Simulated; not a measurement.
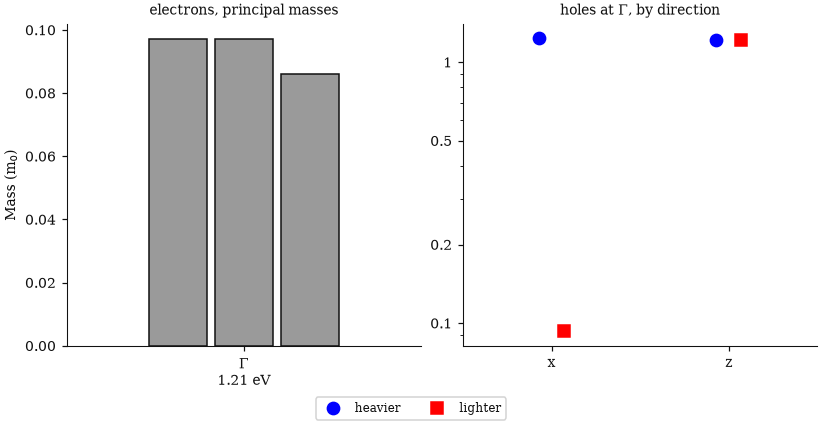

Effective masses at the band extrema of wurtzite CdTe, space group P6_3mc, 4 atoms in the cell, in a cell relaxed beforehand (a = 4.630 Å, c = 7.593 Å (hexagonal axes)), in units of the free-electron mass, from finite differences of the levels. Left, the three principal masses of each conduction valley, with its energy above the valence top; right, the masses of the bands that meet at the valence top.

Level of theory: r2SCAN, built-in PAW set, no spin polarisation, no spin-orbit coupling, 6×6×4 k mesh, 500 eV cutoff.

> What are the masses of the lowest valley?

It lies at Γ, 1.21 eV above the valence top, with one mass of 0.0859 and two of 0.0971. Its 1 equivalent valley gives a density-of-states mass N^(2/3) (m1 m2 m3)^(1/3) = 0.0932.

> How do the hole masses depend on direction?

Along x (in the plane) 1.23 and 0.0932; along z (along c) 1.22 and 1.22.

Not shown: a further valence band at Γ, 0.067 eV under the top. Spin-orbit coupling would mix bands so close.

Spin-orbit coupling is left out, which matters for Te. The PAW data sets were made with another functional. LDA, GGA and most meta-GGA functionals understate gaps. The usual form of CdTe is zincblende. Without spin-orbit coupling the bands that meet at the top aren't the heavy and light holes of experiment. An understated gap makes light masses too light.

The run behind this (4 atoms in its input) needed 54 s on one thread of Arm Neoverse V2, with a peak memory of 0.65 GiB. The command was `dft run input.yaml --threads 1 --pin off --max-ram 3072MiB --backend cpu --events-out ev --progress --plain --runs-dir out`. The host was shared, so the time is rough. The program was a development build.
